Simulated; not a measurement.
Al2Ru

The calculation's input:

```
crystal:
  lattice:
    - [-1.560678882, 1.560678882, 4.2115520738]
    - [1.560678882, -1.560678882, 4.2115520738]
    - [1.560678882, 1.560678882, -4.2115520738]
  atoms:
    - { symbol: Al, position: [0.653733634, 0.653733634, 0.0] }
    - { symbol: Al, position: [0.335581469, 0.335581469, 0.0] }
    - { symbol: Ru, position: [0.0028524286, 0.0028524286, 0.0] }
basis:
  ecutwfc: 420
kpoints:
  mp_grid: { grid: [22, 22, 22] }
hamiltonian:
  xc: pbesol
scf:
  occupations: { method: gaussian, width: 0.15 }
output:
  forces: true
  stress: true
  eigenvalues: true
  write_density: true
  write_potential: true
  elf: true
  volumetric_format: npy
```

Launched as:

```sh
dft run input.yaml --threads 2 --pin off --max-ram 5120MiB --backend cpu --events-out ev --progress --plain --runs-dir out
```

Below, planes, directions and counts refer to the conventional cell (a = 3.12 Å, b = 3.12 Å, c = 8.42 Å, α = 90.00°, β = 90.00°, γ = 90.00°).

Space group I4mm; a cell that goes back to a database of computed crystals (as listed there, or changed since), not necessarily the ambient phase; not relaxed (largest force 0.6 eV/Å); computed without spin polarisation.

All numbers below come from DFT PBEsol, scalar-relativistic, plane waves, PAW.

The density is the valence pseudo-density of a PAW calculation; it isn't the true density close to the nuclei.

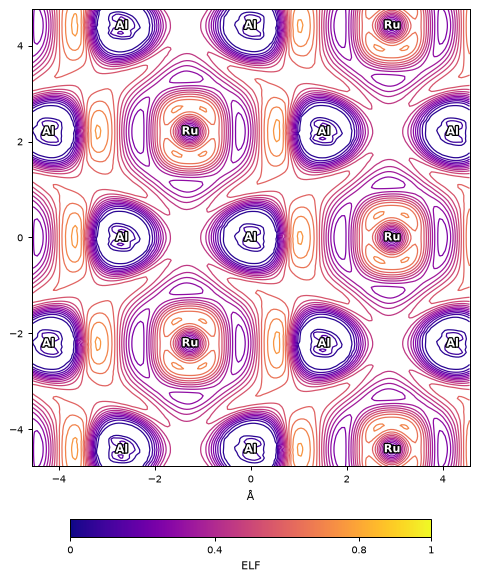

Figure 1. Electron localisation function on the (11̄0) plane of the conventional cell.

Interpret the plot.

The section cuts through Al and Ru sites.
Al–Ru (2.55 Å): the ELF is about 0.40 at the midpoint.
Al–Al (2.68 Å): the ELF is about 0.50 at the midpoint.
Al–Ru (2.62 Å): the ELF is about 0.40 at the midpoint.
Al–Ru (2.80 Å): the ELF is about 0.50 at the midpoint.
The features right at Ru lie inside the PAW spheres, where the map follows smoothed inner orbitals and isn't to be read closely.

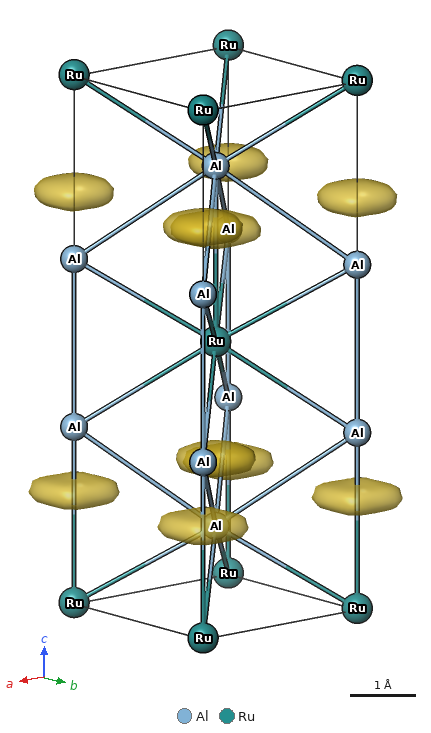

Figure 2. Isosurface of the ELF at 0.65 (yellow), seen at an oblique angle. Core shells and regions of very low density are left out. Sticks mark near contacts.

Identify the bonds, lone pairs and shells in this picture.

The surface consists of two lobes of the valence shell of Al pointing towards Ru (polar bonds) and two pockets between the atoms, centred on no nucleus (multi-centre or interstitial), counted in one cell of 6 atoms. Any copies at cell faces, edges or corners count once.

Metal or insulator at this level of theory?

It is gapless in this calculation (a metal or semimetal).

Timing: the PBEsol single point behind this (3 atoms in its input) took 23 s of wall time on 2 threads of Intel Xeon Platinum 8488C (Sapphire Rapids), with a peak memory of 0.87 GiB. The host was shared, so the time is rough. The program was a development build.
